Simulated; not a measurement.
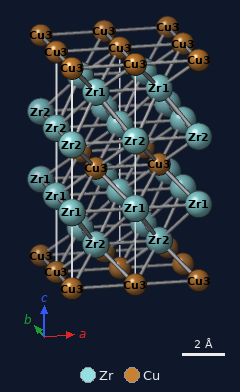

A crystal of Zr2Cu (a generated structure, set up in I4/mmm), before the relaxation. Style: ball-and-stick. Shown: the conventional cell (2 times the calculation's cell), repeated 2 × 2 × 1 with one cell outlined, slightly off an axis. Lengths and directions refer to the drawn axes.

Case: Au → Cu on all its sites, cell and atoms relaxed.

All numbers below come from DFT PBEsol, scalar-relativistic, plane waves, PAW.

The input:
```yaml
crystal:
  lattice:
    - [-1.5868260558, 1.5868260558, 5.5520609496]
    - [1.5868260558, -1.5868260558, 5.5520609496]
    - [1.5868260558, 1.5868260558, -5.5520609496]
  atoms:
    - { symbol: Zr, position: [0.3461476254, 0.3461476254, 0.0] }
    - { symbol: Zr, position: [0.6538523746, 0.6538523746, 0.0] }
    - { symbol: Cu, position: [0.0, 0.0, 0.0] }
basis:
  ecutwfc: 420
kpoints:
  mp_grid: { grid: [18, 18, 18] }
hamiltonian:
  xc: pbesol
scf:
  occupations: { method: gaussian, width: 0.1 }
output:
  forces: true
  stress: true
  eigenvalues: true
relax:
  adjacent_minimum: "off"
  f_tol: 0.01
  max_steps: 60
  cell: { stress_tol: 0.1 }
```

Run as
```bash
dft run input.yaml --threads 1 --pin off --max-ram 2560MiB --backend cpu --events-out ev --progress --plain --runs-dir out
```

Question: Predict the outcome.

Answer: Over 2 accepted moves (4 points after the start) the energy falls by 0.4 meV per atom. Largest force component: 0.056 eV/Å at the start, 0.0048 eV/Å at the end. The pressure goes from 0.40 to 0.02 GPa. The line search rejected the trial step at point 1 of the run. The SCF was repeated once at an unchanged geometry on a basis and grid sized afresh for the cell, which shifted the energy by less than 0.05 meV per atom at most. The largest moves relative to the cell, 0.004 Å, are those of Zr1 and Zr2. Zr2 goes along −c. Cu stays in place. The drawn cell changes as follows: a = b 3.174 → 3.187 Å (+0.4 %), c 11.104 → 11.042 Å (−0.6 %); the volume changes by +0.3 %. Some distances before and after: Zr1–Zr2 3.417 → 3.389 Å, Zr1–Zr1 3.174 → 3.187 Å, Cu3–Cu3 3.174 → 3.187 Å, Zr1–Zr2 (another image) 3.098 → 3.102 Å. The space group stays I4/mmm (No. 139). The run took 3.3 min on 1 thread of Arm Neoverse V1, with other jobs on the host, peak memory 0.79 GiB.

Step by step:

```
step  E − E(0), meV/atom  largest force component, eV/Å  pressure, GPa  volume, Å³/atom                      note
   0                0.00                         0.0558           0.40           18.640                          
   1                2.15                         0.2687          -1.33           18.902                  rejected
   2               -0.33                         0.0110          -0.05           18.707                          
   3               -0.36                         0.0048           0.02           18.696                          
   4               -0.37                         0.0048           0.02           18.696  same geometry, new basis
```
